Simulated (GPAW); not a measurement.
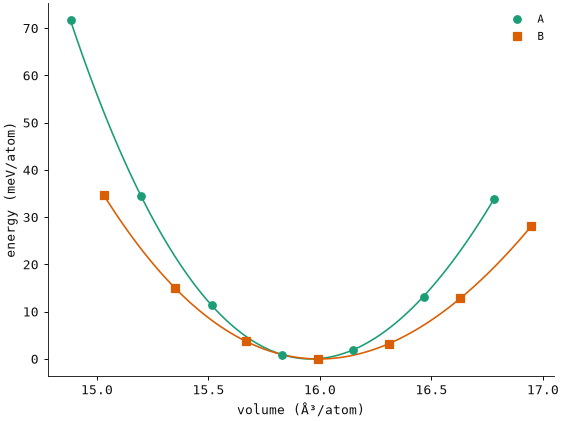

The figure compares two calculations of the energy against volume, each curve from its own zero. The first is for TiMo, space group Cmmm (No. 65).

The cell holds 2 atoms.

How it was computed, with GPAW 26.7.0: PAW DFT in plane waves, on a grid or in atomic orbitals, no spin polarisation; energies at scaled volumes of the given cell, shape and fractions fixed, counted from the fit's minimum, third-order Birch-Murnaghan fit. Level: PBE.

```
         setting                                 value
          k mesh                               10×10×6
     occupations                           Fermi–Dirac
  smearing width                               0.05 eV
      potentials  GPAW PAW data sets (gpaw data 1.2.1)
     wave cutoff                                600 eV
program settings                              basis pw
```

In the second, Ti is replaced by W on all its sites, which gives MoW in the same structure.

Which of A and B is the second calculation, and what did the change do?

A. The equilibrium volume hardly changes (15.99 and 15.96 Å³/atom) and the bulk modulus rises from 174 to 280 GPa (+61 %).

For both, limits of the calculation: the atomic fractions, and in a volume scan the shape, are frozen while scaling, which makes layered, chain and framework solids too stiff.

V0 and the bulk modulus come from third-order Birch–Murnaghan fits.

Cost: of two timed runs behind this (PBE equation of state; inputs of 2 atoms), the shorter took 6 min of wall time and the longer 7 min, on one thread of Arm Neoverse V2. The hosts were shared with other jobs.
